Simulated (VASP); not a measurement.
**Cs2AgBiBr6: 7 runs along one coordinate**

System: Cs2AgBiBr6 (Fm-3m, 10 atoms in the cell).
Method: Kohn-Sham DFT of a periodic cell, PBEsol, VASP PAW PBE potentials, recommended, no spin polarisation (VASP 6.6.1).

The 7 runs differ only in the geometry, by an even scaling of the cell at fixed fractional positions. The structure derives from an entry of the Crystallography Open Database.

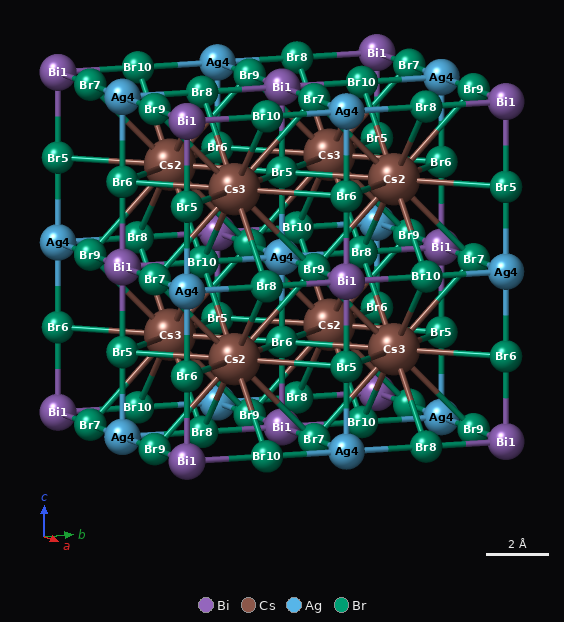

Figure 1. The structure of run 4 (ball-and-stick view of the cell 4 times as large as that of the calculation, set on its symmetry axes, seen slightly off an axis; atoms are numbered from 1 in the order of the input).

### INCAR of run 4
```
SYSTEM = Cs2AgBiBr6
PREC = Accurate ; ENCUT = 520
EDIFF = 1E-7 ; ISMEAR = -1
SIGMA = 0.05 ; LREAL = .False.
LASPH = .True. ; NELM = 80
ALGO = Normal ; ISIF = 2
LWAVE = .False. ; LCHARG = .False.
GGA = PS ; NBANDS = 54
KPAR = 4
```

### KPOINTS of run 4
```
Automatic mesh
0
Gamma
  4 4 4
  0 0 0
```

### POSCAR of run 4
```
Cs2AgBiBr6
1.0
    0.0000000000      5.6161000000      5.6161000000
    5.6161000000      0.0000000000      5.6161000000
    5.6161000000      5.6161000000      0.0000000000
Bi Cs Ag Br
1 2 1 6
Direct
    0.0000000000      0.0000000000      0.0000000000
    0.7500000000      0.7500000000      0.7500000000
    0.2500000000      0.2500000000      0.2500000000
    0.5000000000      0.5000000000      0.5000000000
    0.7494500000      0.7494500000      0.2505500000
    0.2505500000      0.2505500000      0.7494500000
    0.7494500000      0.2505500000      0.2505500000
    0.7494500000      0.2505500000      0.7494500000
    0.2505500000      0.7494500000      0.7494500000
    0.2505500000      0.7494500000      0.2505500000
```

Command:
```bash
cat potpaw_PBE.64/Bi_d/POTCAR potpaw_PBE.64/Cs_sv/POTCAR potpaw_PBE.64/Ag/POTCAR potpaw_PBE.64/Br/POTCAR > POTCAR
mpirun -np 4 vasp_std > vasp.out
```

Run 6 differs from it as follows:
```diff
-    0.0000000000      5.6161000000      5.6161000000
-    5.6161000000      0.0000000000      5.6161000000
-    5.6161000000      5.6161000000      0.0000000000
+    0.0000000000      5.6900045278      5.6900045278
+    5.6900045278      0.0000000000      5.6900045278
+    5.6900045278      5.6900045278      0.0000000000
```

### Results, with one run withheld

| run | volume per atom (Å³) | free energy per atom, from the lowest run given (meV) | pressure (GPa) | gap on the mesh (eV) |
| --- | --- | --- | --- | --- |
| 1 | 33.301 | 12.61 | 1.99 | 1.08 |
| 2 | 34.010 | 5.40 | 1.24 | 1.11 |
| 3 | 34.718 | 1.31 | 0.58 | 1.14 |
| 4 | 35.427 | 0.00 | −0.01 | 1.17 |
| 5 | 36.136 | 1.14 | −0.54 | 1.20 |
| 6 | 36.844 | ? | ? | ? |
| 7 | 37.553 | 9.72 | −1.41 | 1.24 |

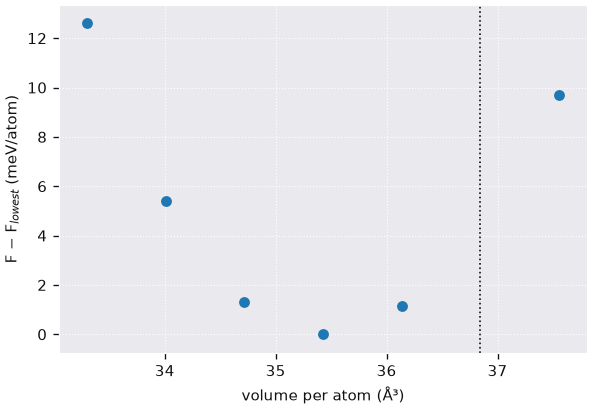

Figure 2. Free energy per atom of the runs given; the dotted line marks run 6.

Estimate the energy of run 6 from the others.

A cubic polynomial in V^(−2/3) (the Birch–Murnaghan form), fitted to the 6 runs given, misses them by under 0.01 meV per atom. With x = V^(−2/3) − 0.09320 Å⁻², it reads F = 0.20828 + 825.87 x + 8.0905e+05 x² + 4.2673e+06 x³ (meV per atom). At run 6 it gives 4.46 meV per atom, and the run itself gives 4.46. The slope of the fit gives a pressure −dF/dV of −0.98 GPa there, and the run prints −1.00 GPa. The fit has its minimum at 35.438 Å³ per atom, where V d²F/dV² gives 27.7 GPa. Cell shape and fractional positions are held, so this is the stiffness under even scaling; the relaxed bulk modulus wasn't computed. The gap on the mesh goes, without turning, from 1.08 eV in run 1 to 1.24 eV in run 7; run 6 has 1.22 eV. These are gaps of this functional on this mesh, which can miss the band edges; they aren't the measured gap.

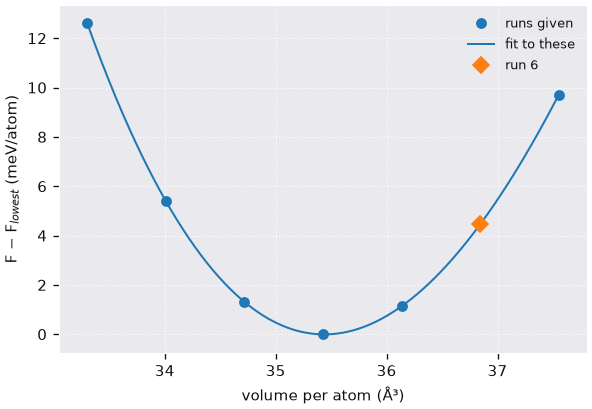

Figure 3. The fit and the withheld run.

### OSZICAR and lines of OUTCAR (run 6)
```
N       E                     dE             d eps       ncg     rms          rms(c)
DAV:   1     0.694847822002E+03    0.69485E+03   -0.36799E+04   872   0.139E+03
DAV:   2     0.433895375701E+02   -0.65146E+03   -0.63422E+03  1066   0.293E+02
DAV:   3    -0.306565222376E+02   -0.74046E+02   -0.73566E+02  1034   0.115E+02
DAV:   4    -0.329817911018E+02   -0.23253E+01   -0.23175E+01  1056   0.253E+01
DAV:   5    -0.330574558987E+02   -0.75665E-01   -0.75628E-01  1200   0.403E+00    0.779E+00
DAV:   6    -0.318152936655E+02    0.12422E+01   -0.22830E+00  1120   0.932E+00    0.507E+00
DAV:   7    -0.317456894666E+02    0.69604E-01   -0.11089E+00  1048   0.387E+00    0.230E+00
DAV:   8    -0.317456133079E+02    0.76159E-04   -0.90683E-02  1040   0.147E+00    0.629E-01
DAV:   9    -0.317470040282E+02   -0.13907E-02   -0.84532E-03  1016   0.519E-01    0.129E-01
DAV:  10    -0.317476107417E+02   -0.60671E-03   -0.13448E-03  1064   0.146E-01    0.850E-02
DAV:  11    -0.317478362255E+02   -0.22548E-03   -0.25252E-04   992   0.668E-02    0.159E-02
DAV:  12    -0.317478639004E+02   -0.27675E-04   -0.31463E-05  1032   0.244E-02    0.940E-03
DAV:  13    -0.317478676091E+02   -0.37087E-05   -0.92727E-06  1072   0.102E-02    0.402E-03
DAV:  14    -0.317478680069E+02   -0.39779E-06   -0.13212E-06  1000   0.508E-03    0.204E-03
DAV:  15    -0.317478680172E+02   -0.10291E-07   -0.18326E-07   792   0.223E-03
   1 F= -.31747868E+02 E0= -.31747868E+02  d E =-.828580E-06
[... from OUTCAR:]
  free energy    TOTEN  =       -31.74786802 eV
  energy without entropy =      -31.74786719  energy(sigma->0) =      -31.74786760
 E-fermi :   1.5219     XC(G=0):  -8.1843     alpha+bet : -7.3001
  free  energy   TOTEN  =       -31.7478680172 eV
  energy  without entropy=      -31.7478671886  energy(sigma->0) =      -31.74786760
```

Notes: Spin–orbit coupling is left out, which matters for Bi.

Wall-clock times with 10 atoms in the input: PBEsol single point, 75 s; PBEsol equation of state (6 runs), 57 to 79 s each. They ran on 4 MPI ranks of Intel Xeon Platinum 8488C (Sapphire Rapids). Each time covers all that its run computed. The hosts were shared with other jobs.
